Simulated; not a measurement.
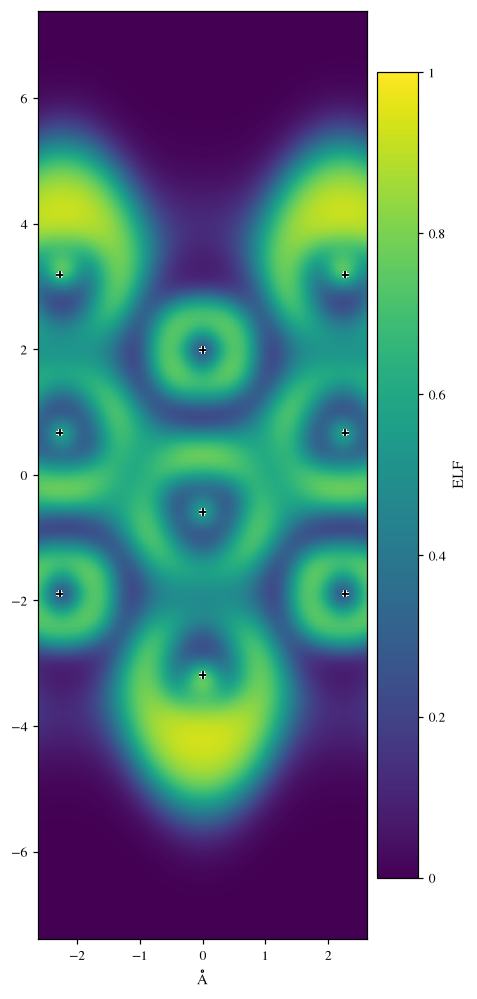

The ELF on a plane through atoms (crosses mark nuclei in the plane).

All numbers below come from DFT PBE, scalar-relativistic, plane waves, PAW.

Candidates:
A. InP (slab), a = 4.37 Å, b = 4.37 Å, c = 28.00 Å, α = 90.00°, β = 90.00°, γ = 120.00°. A point of a scan over the structure, not its minimum; PAW files of the earlier set (soft_1).
B. Si2Mo (slab), a = 3.22 Å, b = 3.22 Å, c = 21.88 Å, α = 90.00°, β = 90.00°, γ = 90.00°. Not relaxed (largest force component 0.6 eV/Å); computed without spin polarisation; PAW files of the earlier set (soft_1).

Question: Which candidate gave the map?

Answer: Candidate B: Si2Mo on the (110) plane of the calculation cell, a cut from vacuum to vacuum, which holds Si and Mo. Si–Si (2.52 Å): the ELF peaks at about 0.60 in the valence shell of Si, 1.0 Å from its nucleus, and is about 0.55 at the midpoint. Si–Mo (2.56 Å): the ELF peaks at about 0.75 in the valence shell of Si, 0.9 Å from its nucleus, and is about 0.40 at the midpoint.

Of two timed runs behind this (PBE single point; inputs of 2 to 6 atoms), the shorter took 8.1 s of wall time and the longer 14 s, on one thread of Arm Neoverse V1 or Intel Xeon 6975P-C (Granite Rapids). The hosts were shared, and the program was a development build.
